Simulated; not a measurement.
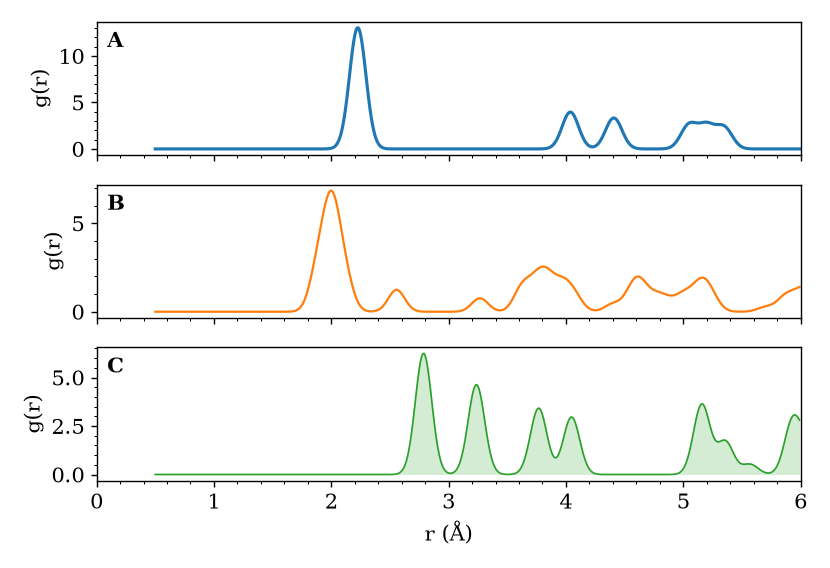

Partial pair correlation functions g(r) computed from the static structure of Li₈PbO₆, each distance broadened by a Gaussian of σ = 0.07 Å. Structure used: the geometry relaxed with DFT PBE, scalar-relativistic, plane waves, PAW.

```xyz
45
Lattice="5.5892 0.0000 0.0000 -2.7946 4.8404 0.0000 0.0000 0.0000 15.8445" Properties=species:S:1:pos:R:3 pbc="T T T"
Li    0.0000    3.2269    4.9881
Li   -1.8783    3.4164    3.3627
Li    1.1033    4.7588    3.3627
Li    0.7751    1.5055    3.3627
Li    1.8783    3.0374    1.9187
Li    4.4859    1.6950    1.9187
Li    0.0000    3.2269    0.2934
Li    2.0195    0.1079    1.9187
Pb    0.0000    0.0000    0.0000
O     0.8198    1.5774    1.3388
O     4.5705    1.6922    3.9427
O     1.9748    0.0361    3.9427
O    -1.8385    3.3417    1.3388
O     1.0187    4.7616    1.3388
O     1.8385    3.1121    3.9427
Li    0.0000    0.0000   10.2696
Li    3.7109    0.1895    8.6442
Li    1.1033    1.5319    8.6442
Li    3.5696    3.1190    8.6442
Li   -0.9163    4.6509    7.2002
Li    1.6913    3.3085    7.2002
Li    0.0000    0.0000    5.5749
Li   -0.7751    1.7214    7.2002
Pb    2.7946    1.6135    5.2815
O     3.6144    3.1908    6.6203
O     1.7759    3.3056    9.2242
O    -0.8198    1.6496    9.2242
O     3.7507    0.1148    6.6203
O     1.0187    1.5347    6.6203
O    -0.9561    4.7255    9.2242
Li    2.7946    1.6135   15.5511
Li    0.9163    1.8029   13.9257
Li   -1.6913    3.1454   13.9257
Li    0.7751    4.7324   13.9257
Li    4.6729    1.4240   12.4817
Li    1.6913    0.0815   12.4817
Li    2.7946    1.6135   10.8564
Li    2.0195    3.3349   12.4817
Pb    0.0000    3.2269   10.5630
O     0.8198    4.8043   11.9018
O     1.7759    0.0787   14.5057
O     1.9748    3.2630   14.5057
O     0.9561    1.7283   11.9018
O    -1.7759    3.1482   11.9018
O     4.6330    1.4986   14.5057
```

**Assign each lettered curve to its atom pair.**

panel A is Pb–O (first distance 2.23 Å); panel B is Li–O (first distance 1.89 Å); panel C is Li–Pb (first distance 2.79 Å).

**Give the first two coordination shells of each pair (distances closer than 0.12 Å counted as one shell; neighbours averaged over all atoms of the first element).**

```csv
pair,first shell (Å),neighbours in it,second shell (Å),neighbours in the second
Pb–O,2.23,6 O per Pb,4.04,6
Li–O,1.89–2.12,3.75 O per Li,2.56,0.75
Li–Pb,2.79,0.75 Pb per Li,3.24,0.75
```

Cost: the PBE cell relaxation behind this (15 atoms in its input) took 1.8 min on one thread of Intel Xeon Platinum 8259CL (Skylake/Cascade Lake), with a peak memory of 0.63 GiB. Command: `dft run input.yaml --threads 1 --pin off --max-ram 2560MiB --backend cpu --events-out ev --progress --plain --runs-dir out`. The host was shared, and the program was a development build.
